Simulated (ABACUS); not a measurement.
# Single-point calculation at one volume of an equation of state of AlN (part 2 of 2)

The same run, continued: AlN (4 atoms in the cell); Kohn-Sham DFT of a periodic cell, PBEsol, PseudoDojo NC SR 0.4.1 PBEsol standard, no spin polarisation (ABACUS 3.10.1); cutoff 1142.88 eV, 10×10×6 k-mesh, fermi-dirac of 0.05 eV. The structure derives from an entry of the Crystallography Open Database. It belongs to a series of runs on one base structure; here: volume scaled by 0.96.

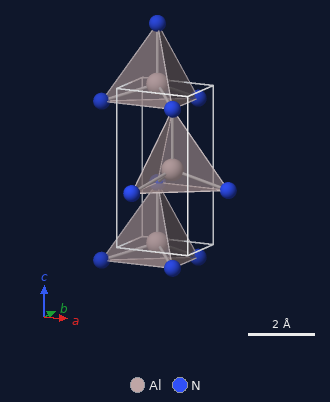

Figure 1. The structure (polyhedral view of the cell of the calculation, seen slightly off an axis; polyhedra are completed across the faces of the cell). An atom can appear more than once, as a periodic image.

### Log, continued
```
----------------------------------------------------------
 E_KohnSham     -51.0549217784       -694.6378471305
 E_Harris       -50.9349161552       -693.0050868629
 E_Fermi        0.6435529489         8.7559870703
----------------------------------------------------------

 PW ALGORITHM --------------- ION=   1  ELEC=   4--------------------------------

 Density error is 0.000479497366971
                          Error Threshold = 2.82744865111e-05
----------------------------------------------------------
     Energy           Rydberg                 eV
----------------------------------------------------------
 E_KohnSham     -51.0564322193       -694.6583977335
 E_Harris       -51.0044550212       -693.9512116731
 E_Fermi        0.6491920171         8.8327105282
----------------------------------------------------------

 PW ALGORITHM --------------- ION=   1  ELEC=   5--------------------------------

 Density error is 0.000104767420713
                          Error Threshold = 2.99685854357e-06
----------------------------------------------------------
     Energy           Rydberg                 eV
----------------------------------------------------------
 E_KohnSham     -51.0563943623       -694.6578826621
 E_Harris       -51.0249947282       -694.2306687232
 E_Fermi        0.6490342788         8.8305643892
----------------------------------------------------------

 PW ALGORITHM --------------- ION=   1  ELEC=   6--------------------------------

 Density error is 1.63992003623e-05
                          Error Threshold = 6.54796379454e-07
----------------------------------------------------------
     Energy           Rydberg                 eV
----------------------------------------------------------
 E_KohnSham     -51.0564223294       -694.6582631748
 E_Harris       -51.0756140513       -694.9193799463
 E_Fermi        0.6493376090         8.8346914081
----------------------------------------------------------

 PW ALGORITHM --------------- ION=   1  ELEC=   7--------------------------------

 Density error is 1.67945837815e-06
                          Error Threshold = 1.02495002264e-07
----------------------------------------------------------
     Energy           Rydberg                 eV
----------------------------------------------------------
 E_KohnSham     -51.0564230637       -694.6582731652
 E_Harris       -51.0619884272       -694.7339938195
 E_Fermi        0.6491644628         8.8323356337
----------------------------------------------------------

 PW ALGORITHM --------------- ION=   1  ELEC=   8--------------------------------

 Density error is 4.63504299584e-07
                          Error Threshold = 1.04966148634e-08
----------------------------------------------------------
     Energy           Rydberg                 eV
----------------------------------------------------------
 E_KohnSham     -51.0564238177       -694.6582834233
 E_Harris       -51.0533721102       -694.6167628126
 E_Fermi        0.6490973407         8.8314223896
----------------------------------------------------------

 PW ALGORITHM --------------- ION=   1  ELEC=   9--------------------------------

 Density error is 1.41598309028e-08
                          Error Threshold = 2.8969018724e-09
----------------------------------------------------------
     Energy           Rydberg                 eV
----------------------------------------------------------
 E_KohnSham     -51.0564238712       -694.6582841509
 E_Harris       -51.0558913213       -694.6510384381
 E_Fermi        0.6491226360         8.8317665510
----------------------------------------------------------

 PW ALGORITHM --------------- ION=   1  ELEC=  10--------------------------------

 Density error is 3.8167830116e-09
                          Error Threshold = 8.84989431423e-11
----------------------------------------------------------
     Energy           Rydberg                 eV
----------------------------------------------------------
 E_KohnSham     -51.0564238764       -694.6582842230
 E_KS(sigma->0) -51.0564238764       -694.6582842230
 E_Harris       -51.0566803457       -694.6617736659
 E_band         2.5071422013         34.1114196346
 E_one_elec     -1.1088358220        -15.0864853256
 E_Hartree      11.0681861119        150.5903976459
 E_xc           -16.9335470772       -230.3927276014
 E_Ewald        -44.0822270891       -599.7694689418
 E_entropy(-TS) -0.0000000000        -0.0000000000
 E_descf        0.0000000000         0.0000000000
 E_exx          0.0000000000         0.0000000000
 E_Fermi        0.6478707832         8.8147342189
----------------------------------------------------------

 charge density convergence is achieved
 final etot is -694.65828422 eV
 EFERMI = 8.8147342189 eV

 STATE ENERGY(eV) AND OCCUPATIONS    NSPIN == 1
 1/14 kpoint (Cartesian) = 0.0000 0.0000 0.0000 (3561 pws)
       1       -7.93160     0.00333333
       2       -5.61209     0.00333333
       3        1.21880     0.00333333
       4        6.59462     0.00333333
       5        6.59462     0.00333333
       6        7.26077     0.00333333
       7        7.26077     0.00333333
       8        7.45080     0.00333333
       9        11.9471    2.06845e-30
      10        14.3736    1.73419e-51
      11        18.2616    2.94208e-85
      12        18.8110    4.96648e-90

 2/14 kpoint (Cartesian) = -0.032563 0.018801 0.0000 (3533 pws)
       1       -7.79696      0.0200000
       2       -5.53540      0.0200000
       3        1.37620      0.0200000
       4        5.99219      0.0200000
       5        6.42137      0.0200000
       6        6.68985      0.0200000
       7        7.24247      0.0200000
       8        7.39420      0.0200000
       9        12.5160    1.42062e-34
      10        14.8851    3.75490e-55
      11        17.6844    1.82136e-79
      12        17.9652    6.62031e-82

 3/14 kpoint (Cartesian) = -0.065127 0.037601 0.0000 (3521 pws)
       1       -7.40929      0.0200000
       2       -5.33491      0.0200000
       3        1.83676      0.0200000
       4        4.63324      0.0200000
       5        5.55924      0.0200000
       6        6.04834      0.0200000
       7        7.13958      0.0200000
       8        7.18383      0.0200000
       9        13.5212    2.63639e-43
      10        15.4875    2.19750e-60
      11        16.1929    1.64128e-66
      12        17.4252    3.24795e-77

 4/14 kpoint (Cartesian) = -0.097690 0.056402 0.0000 (3529 pws)
       1       -6.82578      0.0200000
       2       -5.10764      0.0200000
       3        2.55795      0.0200000
       4        3.21781      0.0200000
       5        4.40511      0.0200000
       6        5.67038      0.0200000
       7        6.74997      0.0200000
       8        6.97380      0.0200000
       9        13.8771    2.13667e-46
      10        14.5459    3.31426e-52
      11        15.5935    2.63653e-61
      12        18.0164    2.38116e-82

 5/14 kpoint (Cartesian) = -0.13025 0.075202 0.0000 (3510 pws)
       1       -6.17972      0.0200000
       2       -5.01283      0.0200000
       3        2.18862      0.0200000
       4        3.41687      0.0200000
       5        3.53633      0.0200000
       6        5.40439      0.0200000
       7        6.08076      0.0200000
       8        6.83050      0.0200000
       9        13.4890    5.02295e-43
      10        13.5664    1.06848e-43
      11        15.8357    2.07858e-63
      12        17.9372    1.15842e-81

 6/14 kpoint (Cartesian) = 0.16282 0.28201 0.0000 (3522 pws)
       1       -5.81594      0.0100000
       2       -5.07020      0.0100000
       3        1.81669      0.0100000
       4        3.18477      0.0100000
       5        3.98607      0.0100000
       6        5.30972      0.0100000
       7        5.58863      0.0100000
       8        6.77521      0.0100000
       9        13.2289    4.55752e-41
      10        13.2884    1.38643e-41
      11        15.9096    2.36890e-64
      12        17.9338    6.20235e-82

[... levels at 8 further k points ...]

------------------------------------------------------------------------------------------
 TOTAL-FORCE (eV/Angstrom)
------------------------------------------------------------------------------------------
                       Al1         0.0000000000         0.0000000000        -0.1641505920
                       Al2         0.0000000000         0.0000000000        -0.1641505920
                        N1         0.0000000000         0.0000000000         0.1641505920
                        N2         0.0000000000         0.0000000000         0.1641505920
------------------------------------------------------------------------------------------

----------------------------------------------------------------
 TOTAL-STRESS (KBAR)
----------------------------------------------------------------
        86.2327633078         0.0000000000         0.0000000000
         0.0000000000        86.2327633094         0.0000000000
         0.0000000000         0.0000000000        99.1141664673
----------------------------------------------------------------
 TOTAL-PRESSURE: 90.526564 KBAR

 --------------------------------------------
 !FINAL_ETOT_IS -694.6582842229529433 eV
 --------------------------------------------
```

### Standard output
```
Total thread number: 4,Local thread limit: 256
                              ABACUS v3.10.1

               Atomic-orbital Based Ab-initio Computation at UStc

 UNIFORM GRID DIM        : 36 * 36 * 60
 UNIFORM GRID DIM(BIG)   : 36 * 36 * 60
 ---------------------------------------------------------
 Self-consistent calculations for electrons
 ---------------------------------------------------------
 SPIN    KPOINTS         PROCESSORS  THREADS
 1       56              4           4
 ---------------------------------------------------------
 Use plane wave basis
 ---------------------------------------------------------
 ELEMENT NATOM       XC
 Al      2
 N       2
 ---------------------------------------------------------
 Initial plane wave basis and FFT box
 ---------------------------------------------------------
 -------------------------------------------
 SELF-CONSISTENT :
 -------------------------------------------
 START CHARGE      : atomic
 ITER       ETOT/eV          EDIFF/eV         DRHO
 DA1     -6.89189557e+02   0.00000000e+00   1.1150e+00
 DA2     -6.93592934e+02  -4.40337664e+00   3.9439e-01
 DA3     -6.94637847e+02  -1.04491309e+00   4.5239e-03
 DA4     -6.94658398e+02  -2.05506031e-02   4.7950e-04
 DA5     -6.94657883e+02   5.15071460e-04   1.0477e-04
 DA6     -6.94658263e+02  -3.80512694e-04   1.6399e-05
 DA7     -6.94658273e+02  -9.99046569e-06   1.6795e-06
 DA8     -6.94658283e+02  -1.02581007e-05   4.6350e-07
 DA9     -6.94658284e+02  -7.27612729e-07   1.4160e-08
 DA10    -6.94658284e+02  -7.20074648e-08   3.8168e-09
----------------------------------------------------------------
 TOTAL-STRESS (KBAR)
----------------------------------------------------------------
        86.2327633078         0.0000000000         0.0000000000
         0.0000000000        86.2327633094         0.0000000000
         0.0000000000         0.0000000000        99.1141664673
----------------------------------------------------------------
 TOTAL-PRESSURE: 90.526564 KBAR
```

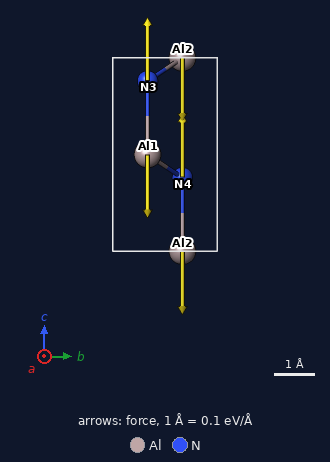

Figure 2. Forces on the atoms as yellow arrows (ball-and-stick view of the cell of the calculation, along the a axis; atoms are numbered from 1 in the order of the input). The largest act on Al1, Al2 (0.16 eV/Å); N3, N4 (0.16 eV/Å). The geometry is not a stationary point of this energy.

This output came from the following input.

### The input
```
INPUT_PARAMETERS
suffix              AlN
calculation         scf
basis_type          pw
pseudo_dir          ./
symmetry            1
dft_functional      pbesol
ecutwfc             84
pseudo_rcut         7
nspin               1
nbands              12
ks_solver           dav
smearing_method     fd
smearing_sigma      0.00367493
scf_thr             1e-08
scf_nmax            100
mixing_type         broyden
mixing_beta         0.7
cal_force           1
cal_stress          1
kpar                4
```

### File STRU
```
ATOMIC_SPECIES
Al 26.9815 Al.upf
N 14.0070 N.upf

LATTICE_CONSTANT
1.8897261246

LATTICE_VECTORS
3.0709272750 0.0000000000 0.0000000000
-1.5354636375 2.6595010333 0.0000000000
0.0000000000 0.0000000000 4.9136809369

ATOMIC_POSITIONS
Direct

Al
0.0
2
0.6666666667 0.3333333333 0.5000000000 1 1 1
0.3333333333 0.6666666667 0.0000000000 1 1 1

N
0.0
2
0.6666666667 0.3333333333 0.8800000000 1 1 1
0.3333333333 0.6666666667 0.3800000000 1 1 1
```

### File KPT
```
K_POINTS
0
Gamma
10 10 6 0 0 0
```

Command:
```bash
OMP_NUM_THREADS=1 mpirun -np 4 abacus > log
```

### Summary

| quantity | value |
| --- | --- |
| outcome | converged |
| space group (tolerance 0.01 Å) | P6₃mc (186) |
| electrons treated | 16 |
| free energy | −694.6583 eV |
| Fermi energy | 8.815 eV |
| gap on the k-point mesh | 4.50 eV |
| pressure | 9.05 GPa |
| largest force (length of the vector) | 0.164 eV/Å |
| hardware | 4 threads of AMD EPYC (Zen 3), 32 GiB of memory available, shared host |

### Remarks

The cell is under a pressure of 9.1 GPa at this level, so it is not at its equilibrium volume.
